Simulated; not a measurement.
**SrHfO₃: density, localisation and related maps**

```xyz
20
Lattice="5.7883 0.0000 0.0000 0.0000 5.7883 0.0000 0.0000 0.0000 8.3499" Properties=species:S:1:pos:R:3 pbc="T T T"
Sr    2.8942    0.0000    2.0875
Sr    0.0000    2.8942    6.2624
Sr    0.0000    2.8942    2.0875
Sr    2.8942    0.0000    6.2624
Hf    0.0000    0.0000    4.1750
Hf    2.8942    2.8942    0.0000
Hf    0.0000    0.0000    0.0000
Hf    2.8942    2.8942    4.1750
O     1.1302    4.0243    0.0000
O     4.0243    1.1302    4.1750
O     1.7640    1.1302    0.0000
O     4.6582    4.0243    4.1750
O     1.1302    1.7640    4.1750
O     4.0243    4.6582    0.0000
O     4.6582    1.7640    0.0000
O     1.7640    4.6582    4.1750
O     0.0000    0.0000    6.2624
O     2.8942    2.8942    2.0875
O     0.0000    0.0000    2.0875
O     2.8942    2.8942    6.2624
```

Space group I4/mcm; a structure from a database of computed crystals, not necessarily the ambient phase.

The calculation used an electronic-structure code, DFT PBE, scalar-relativistic, plane waves, PAW.

Core electrons are frozen (PAW), and the valence fields are smoothed inside the atomic spheres.

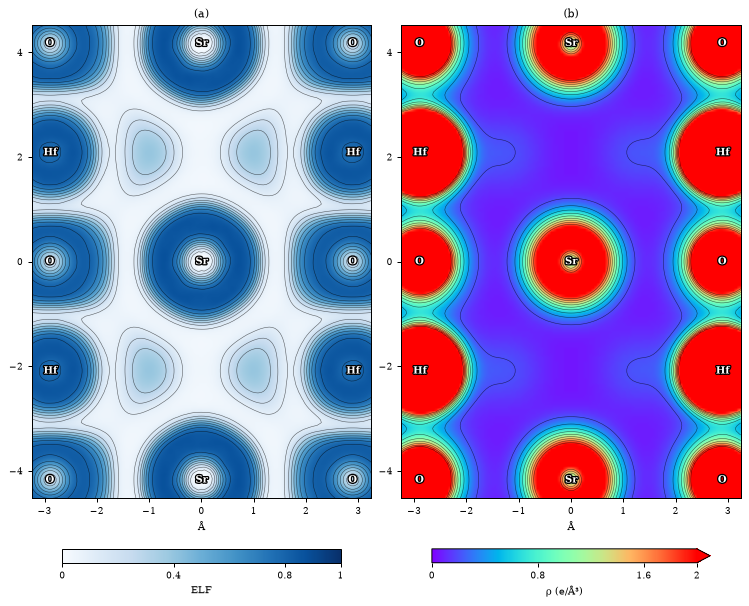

Figure 1. (a) ELF; (b) valence electron density on the (010) plane of the conventional cell.

**What does the map show?**

- The plane passes through Sr, Hf and O nuclei.
- Hf–O (2.09 Å): the density is about 0.76 e/Å³ at the midpoint; the ELF peaks at about 0.85 in the valence shell of O, 0.6 Å from its nucleus, and drops to about 0.15 between the two atoms (no shared electron pair shows on this line).
- Sr–O (2.89 Å): ρ is about 0.11 e/Å³ halfway; the ELF is about 0.05 at the midpoint (a closed-shell, largely ionic contact).
- Between the atoms the lowest density in this plane is 0.06 e/Å³.
- The features right at Sr and Hf lie inside the PAW spheres, where the map follows smoothed inner orbitals and isn't to be read closely.

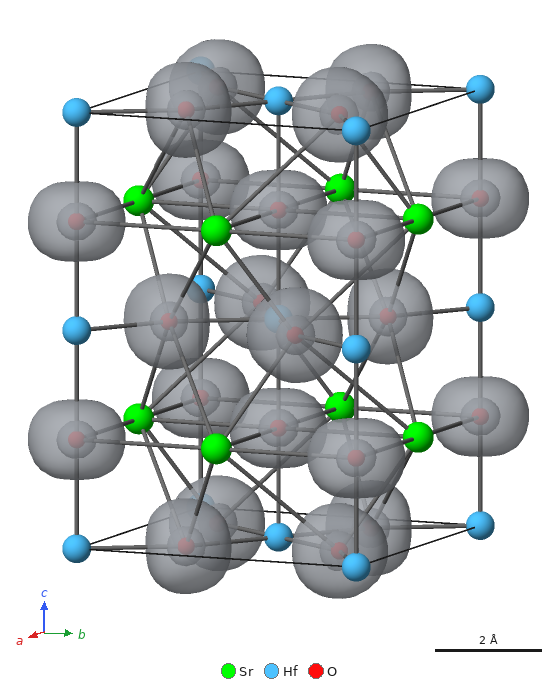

Figure 2. Isosurface of the electron localisation function at 0.7 (grey), seen slightly off an axis. Core shells and regions of very low density are left out. Sticks mark near contacts.

**Identify the bonds, lone pairs and shells in this picture.**

At this value the surface marks out twelve regions wrapped around O (the valence shell of each), counted in one cell of 20 atoms. Any copies at cell faces, edges or corners count once.


 Sr–O (2.63 Å): the ELF is about 0.10 at the midpoint: a closed-shell, largely ionic contact.

**Metal or insulator at this level of theory?**

It is gapped, with a Kohn–Sham gap of 4.1 eV on the k-point mesh (the band edges may lie off the mesh, which would make the gap smaller).

The PBE cell relaxation behind this (10 atoms in its input) took 27 s of wall time on 8 threads of Arm Neoverse V1, with a peak memory of 0.84 GiB. Launch command: `dft run input.yaml --threads 8 --pin off --max-ram 16384MiB --backend cpu --events-out ev --progress --plain --runs-dir out`. The host was shared, and the program was a development build.
